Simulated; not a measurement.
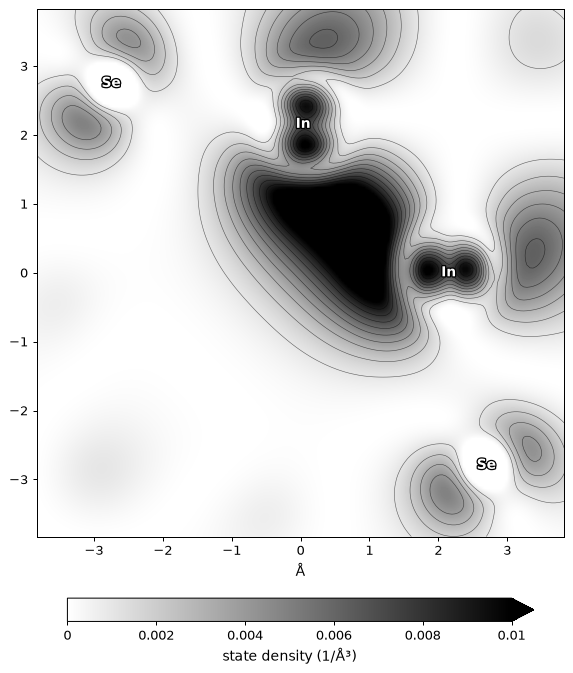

Figure 1: A selenium vacancy in InSe (64-site supercell, relaxed). Density of the Kohn–Sham states between −0.62 and −0.56 eV from the Fermi level (set midway between the highest filled and lowest empty level), scaled to one electron: a map on a plane through the defect site (centre) and two of its neighbours; periodic copies of the defect may show near the edges.

Host space group C2/m; k mesh 1×1×1 (Γ alone, too coarse to place levels well against the band edges), Gaussian smearing of 0.05 eV; spin-polarised. The whole host distorts in the relaxation (its database cell isn't a minimum at this level), so more than the defect changes. The defect started at one place with small seeded moments; other sites and spin states weren't tried.

All numbers below come from DFT PBE, scalar-relativistic, plane waves, PAW.

In a PAW calculation such maps are meaningful between the atoms, not at the nuclei.

Describe this state.

Answer. The summed density of these states is partly localised: about 35 % of it stands above the even share that like atoms far from the site hold, and about 15 % lies on the two atoms within 2.6 Å of the site, out of 63. The largest shares are on two In atoms 2.2 Å from the site (15 % together), one Se atom 5.8 Å from the site (under 10 %) and two In atoms 4.6 Å from the site (10 % together).
Shares are sums over atomic cells sized by the Bader volumes.
Projected on a minimal set of atomic orbitals, a measure other than the cells, its character is Se 4p (55 %), In 5p (35 %) and In 5s (10 %).
The window holds 2 spin-orbitals, filled.
The perfect supercell's gap on this k mesh is 1.4 eV (semilocal functionals narrow gaps, and a coarse mesh can miss the band edges).

Run times: 67 s (state densities), 14 s (perfect supercell) and 2.7 min (neutral defect), on 8 threads of Intel(R) Xeon(R) Platinum 8488C (Sapphire Rapids), with other jobs on the host.
